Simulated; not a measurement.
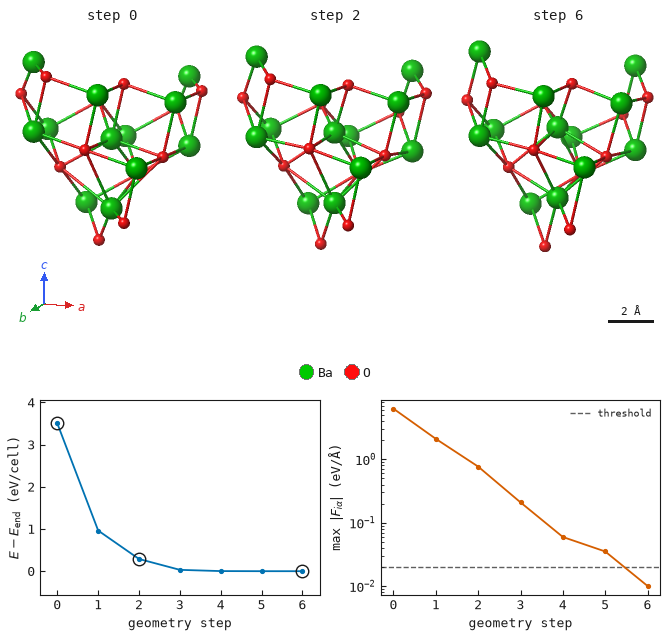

Frames of a relaxation of a defect cell of composition Ba7O8 (started half-way along a vacancy jump, in the symmetry of that start), marked on the history of the run. A ball-and-stick model of the atoms within 5.0 Å of the atom that moves most (axes of the conventional cell (4 times the calculation's cell)), seen from a free direction. Lengths and directions refer to the drawn axes.

Computed with DFT PBEsol, scalar-relativistic, plane waves, PAW. Settings: plane-wave cutoff 420 eV; k-point mesh 4 × 4 × 4; occupations gaussian; smearing width 0.05 eV; no spin polarisation; atoms relaxed in a fixed cell; force threshold 0.02 eV/Å; at most 60 steps.

> Describe the path.

The largest move is that of a Ba atom, 0.53 Å along +c. By element the largest moves are Ba 0.53 Å, O 0.30 Å. The lattice vectors keep their values. Some distances before and after: Ba–Ba 3.245 → 3.931 Å, Ba–O 1.960 → 2.482 Å, Ba–O 2.711 → 3.095 Å, Ba–O 3.295 → 2.929 Å. Among the angles between lasting bonds that change: O–Ba–O 113.0° → 82.1°, O–Ba–O 74.2° → 100.8°, O–Ba–O 133.0° → 112.3°. The energy falls by 3.502 eV per cell of the calculation in 6 geometry steps. Largest force component: 6.3 eV/Å at the start, 0.01 eV/Å at the end. From step 0 to 2: a Ba atom moves most (0.29 Å), energy −3.213 eV per cell of the calculation. From step 2 to 6: Ba atoms move most (0.24 Å), energy −0.289 eV per cell of the calculation.

Limits of the set-up: the periodic images lie only 7.5 Å apart, so the values are limited by the cell's size.

Run time: the PBEsol relaxation behind this (15 atoms in its input) took 1.8 min on 4 threads of Arm Neoverse V1, with a peak memory of 1 GiB. The command was `dft run input.yaml --threads 4 --pin off --max-ram 9216MiB --backend cpu --events-out ev --progress --plain --runs-dir out`. The host was shared, and the program was a development build.
